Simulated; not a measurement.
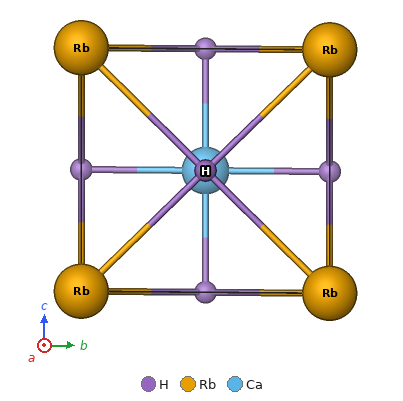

Crystal structure, ball-and-stick style, seen along the a axis. The wireframe shows the unit cell.

Cell: a = 4.490 Å, b = 4.595 Å, c = 4.505 Å, α = 90.50°, β = 91.08°, γ = 89.33°.

The composition is RbCaH3.

> Does the bonding give isolated units, chains, sheets or a framework?

The bonds build a three-dimensional framework.

> What pseudo-symmetry does the cell have?

Strictly the space group is P-1 (No. 2, within 0.01 Å). It is a distorted form of a primitive cubic structure, space group Pm-3m (No. 221) within 0.25 Å: cubic perovskite.

It goes back to a structure as deposited in the Crystallography Open Database. Earlier steps of the study may have refined or changed the cell and positions. It went into a calculation with the program.

Timing: the PBE single point behind this (5 atoms in its input) took 6.6 s of wall time on one thread (processor not recorded). The program was a development build.
